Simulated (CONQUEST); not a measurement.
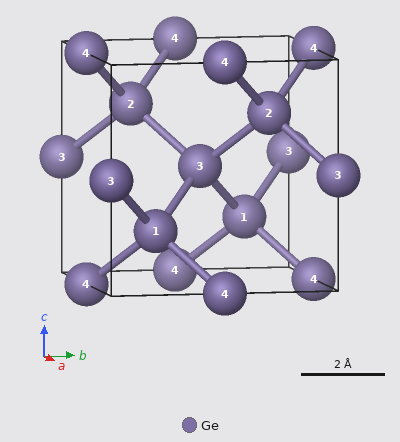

**Figure 1.** The structure (ball-and-stick view of the cell 2 times as large as that of the calculation, set on its symmetry axes, seen slightly off an axis; atoms are numbered from 1 in the order of the input).

## Single-point calculation at one volume of an equation of state of Ge

The run: single-point calculation at one volume of an equation of state of Ge (4 atoms in the cell). Method and program: Kohn-Sham DFT of a periodic cell, PBE, PseudoDojo NC PBE, no spin polarisation (CONQUEST 1.3).

The structure derives from an entry of the Crystallography Open Database. It belongs to a series of runs on one base structure; here: volume scaled by 0.98.

**Log**
```
Simulation cell dimensions:     7.5095 a0 x     7.5095 a0 x    10.6200 a0

      Atomic coordinates (a0)
         Atom         X         Y         Z  Species
            1    0.0000    3.7547    2.6550        1
            2    3.7547    0.0000    7.9650        1
            3    0.0000    0.0000    5.3100        1
            4    3.7547    3.7547    0.0000        1

         Monkhorst-Pack mesh:   7 x   7 x   5 gamma-centred
        This calculation includes non-local pseudopotentials,
         with a maximum core radius of      7.09479220

    Job title: Ge
    Job to be run: static calculation

    Ground state search:
      Support functions represented with PAO basis
      1:1 PAO to SF mapping
      Non-spin-polarised electrons
      Solving for the K matrix using diagonalisation
      Using Fermi-Dirac smearing

    Integration grid size:     40 x   40 x   60

    Integration grid spacing:  0.188 a0 x 0.188 a0 x 0.177 a0

    Number of species:  1
    --------------------------------------------------------
    |   #  mass (au)  Charge (e)  SF Rad (a0)  NSF  Label  |
    --------------------------------------------------------
    |   1     72.610      14.000        7.322    9  Ge     |
    --------------------------------------------------------
          SCF tolerance:                 0.00000100
          SCF iterations:               100

    The functional used will be GGA PBE96

           radial cut-off to be used is taken to be max PAO cut-off radius for this species:    7.094792

           greatest ang. mom. for making density from PAOs:  2
    Minimum blocs/proc is     1500. Maximum blocs/proc is     1500
    set_atom_dens: In set_atomic_density, electrons :      56.000000000000
 matrix_size & matrix_size_padH =           36          36

    Screened ion int: energy:    -280.272689521734 Ha

    new_SC_potl: Starting.  Tolerance:  0.10000E-05

    PulayMixSC: Starting Pulay mixing, A_up =  0.500 A_dn =  0.500
    PulayMixSC: Spin non-polarised calculation.
          Harris-Foulkes Energy            :      -357.130353068065119 Ha
          GroundState Energy (E-(1/2)TS)   :      -357.130353848217680 Ha
          Free Energy (E-TS)               :      -357.130354628370242 Ha
          DFT Total Energy                 :      -357.128003275606602 Ha
          Total number of electrons        :        56.000000000000988
    PulayMixSC: Pulay iteration     1 residual:              0.83027E-03
          Harris-Foulkes Energy            :      -357.128668029624009 Ha
          GroundState Energy (E-(1/2)TS)   :      -357.128669042456806 Ha
          Free Energy (E-TS)               :      -357.128670055289604 Ha
          DFT Total Energy                 :      -357.128126752167304 Ha
          Total number of electrons        :        56.000015391639536
    PulayMixSC: Pulay iteration     2 residual:              0.40550E-03
          Harris-Foulkes Energy            :      -357.128162727713061 Ha
          GroundState Energy (E-(1/2)TS)   :      -357.128164049721306 Ha
          Free Energy (E-TS)               :      -357.128165371729494 Ha
          DFT Total Energy                 :      -357.128161971584518 Ha
          Total number of electrons        :        56.000031958663378
    PulayMixSC: Pulay iteration     3 residual:              0.81901E-05
          Harris-Foulkes Energy            :      -357.128161538119457 Ha
          GroundState Energy (E-(1/2)TS)   :      -357.128162847263127 Ha
          Free Energy (E-TS)               :      -357.128164156406854 Ha
          DFT Total Energy                 :      -357.128161537720075 Ha
          Total number of electrons        :        56.000033648799224
    PulayMixSC: Pulay iteration     4 residual:              0.29836E-06
    PulayMixSC: Reached SCF tolerance of  0.29836E-06 after      4 iterations
      | Number of electrons      =        56.000034
      |* band energy as 2Tr[K.H] =       -49.097279909700887 Ha
      |  screened ion-ion energy =      -280.272689521734492 Ha
      |  Ha correction           =         1.298437876165551 Ha
      |  XC correction           =       -29.056634124421173 Ha
      | GS Energy as E-(1/2)TS   =      -357.128162847263127 Ha
      | Free Energy as E-TS      =      -357.128164156406854 Ha
      |* Harris-Foulkes energy   =      -357.128161538119457 Ha
      |* DFT total energy        =      -357.128161537720075 Ha
      |  estimated accuracy      =        -0.000000000399382 Ha

    force: Forces on atoms (Ha/a0)
    force:  Atom   X              Y              Z
    force:     1  -0.0000000000  -0.0000000000   0.0000000000
    force:     2  -0.0000000000   0.0000000000  -0.0000000000
    force:     3  -0.0000000000  -0.0000000000   0.0000000000
    force:     4  -0.0000000000  -0.0000000000   0.0000000000

    force: Maximum force :        0.00000000(Ha/a0) on atom         2 in z direction
    force: Force Residual:        0.00000000 Ha/a0
    force: Total stress:        -10.66291100     0.00000000    -0.00000000 GPa
                             0.00000000   -10.66291100     0.00000000
                             0.00000000     0.00000000   -10.54779111
    force: Average pressure:     10.62453771 GPa

    force: Finished force
    get_E_and_F: Change in energy during last step of electronic optimisation:  0.11896E-05

    BIBLIOGRAPHY: Please consider citing the following references in the conquest.bib file

    CONQUEST:         Bowler2002pt, Miyazaki2004, Nakata2020
    Basis:            Bowler2019
    DM:               Bowler:2006xr
    Pseudopotentials: Hamann2013, Bowler2019
    XC functional:    Perdew1996
```

This output came from the following input.

**The input**
```
IO.Title Ge
IO.Coordinates coords.dat
IO.FractionalAtomicCoords T
IO.Iprint 2
IO.Iprint_init 1
General.NumberOfSpecies 1
General.PseudopotentialType hamann
AtomMove.TypeOfRun static
AtomMove.FullStress T
Grid.PointsAlongX 40
Grid.PointsAlongY 40
Grid.PointsAlongZ 60
DM.SolutionMethod diagon
Diag.MPMesh T
Diag.GammaCentred T
Diag.MPMeshX 7
Diag.MPMeshY 7
Diag.MPMeshZ 5
Diag.kT 0.00183747
minE.SCTolerance 1e-6
SC.MaxIters 100
IO.AtomChargeOutput T
%block ChemicalSpeciesLabel
1 72.610 Ge
%endblock
```

Run as:
```bash
Conquest
```

**Summary**

| quantity | value |
| --- | --- |
| outcome | converged |
| space group (tolerance 0.01 Å) | Fd-3m (227) |
| electrons treated | 56 |
| free energy | −9717.9524 eV |
| Fermi energy | −4.120 eV |
| gap on the k-point mesh | 0.48 eV |
| pressure | 10.62 GPa |
| largest force (length of the vector) | under 0.001 eV/Å |
| hardware | 1 thread of Intel Xeon @ 2.50GHz (Skylake/Cascade Lake), 64 GiB of memory available, shared host |
| wall time | 20 s |
| peak memory | 0.39 GiB |

**Remarks**

Points of doubt noted for this run: small atomic basis. The cell is under a pressure of 10.6 GPa at this level, so it is not at its volume of zero pressure.
